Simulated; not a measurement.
System: interstitial (added O) in ZrO₂.

The given structure:
```
CELL_PARAMETERS angstrom
5.32380 0.00000 0.00000
0.00000 5.09810 0.00000
0.00000 0.00000 5.12800
ATOMIC_POSITIONS crystal
Zr 0.03060 0.73420 0.74990
Zr 0.53060 0.26580 0.74990
Zr 0.96940 0.26580 0.24990
Zr 0.46940 0.73420 0.24990
O 0.22600 0.46540 0.50150
O 0.36450 0.93500 0.60460
O 0.86450 0.06500 0.60460
O 0.72600 0.53460 0.50150
O 0.13550 0.93500 0.10460
O 0.77400 0.53460 0.00150
O 0.63550 0.06500 0.10460
O 0.27400 0.46540 0.00150
```

How it was computed, with an electronic-structure code: charge states of a point defect in a periodic supercell, each relaxed, energies over the elements' standard states with the Fermi level at the host's valence band top, point-charge and potential alignment terms added, no band filling term, levels over that top; plane waves with PAW datasets; energies extrapolated to zero smearing. Level: PBE, allowed.

```tsv
setting	value
host atoms in supercell	48
wave cutoff	420 eV
k mesh	2×2×2
occupations	Gaussian
smearing width	0.01 eV
k shift	(0.5, 0.5, 0.5) (mesh steps)
start displacement	0 Å
defect kind	interstitial
added element	O
defect place	(0.0417, 0.2083, 0.875) (fraction of the host cell vector)
host gap	3.851 eV
static dielectric xx yy zz	(24.12, 32.31, 30.51)
```

What does the calculation give for the formation energy of each charge state against the Fermi level?

The stable charge changes at 1.15 eV (0/−2) above the valence band top. Of the charges run, the lowest is 0 at the valence band top, −2 at mid-gap and −2 at the conduction band bottom, 3.85 eV higher. Charge −1 is never the lowest although its neighbours on both sides are, a negative-U behaviour. With the Fermi level at mid-gap the formation energy is −0.1 eV against the elements' standard states.

| charge | formation energy with the Fermi level at the valence band top (eV) |
| --- | --- |
| 0 | 1.50 |
| −1 | 3.12 |
| −2 | 3.79 |

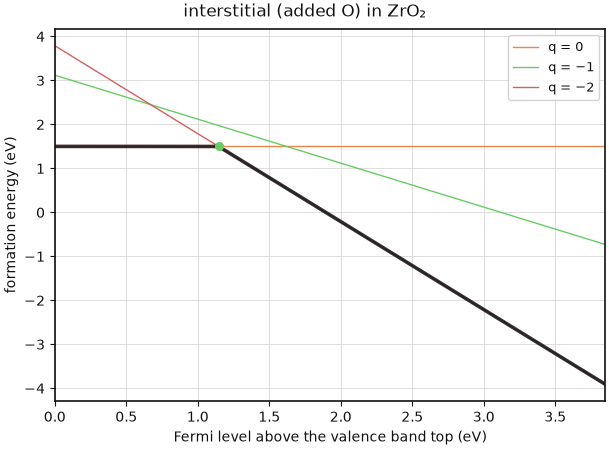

The thick line follows the lowest charge state; the axis spans the host's computed gap.

Caveats: charged cell in a neutralising background; coarse k mesh; small supercell; symmetry that the supercell leaves at the site kept.

Wall times: PBE single point (48 atoms), 19 s on 4 threads of Arm Neoverse V2; PBE relaxation (3 runs, 49 atoms), 2.9 to 12 min each on 4 threads of AMD EPYC 7R43 (Zen 3). Launch command: `dft run input.yaml --threads 4 --pin off --max-ram 10240MiB --backend cpu --events-out ev --progress --plain --runs-dir out`. Each time covers all that its run computed. The machines were shared, so the times are rough. The program was a development build.
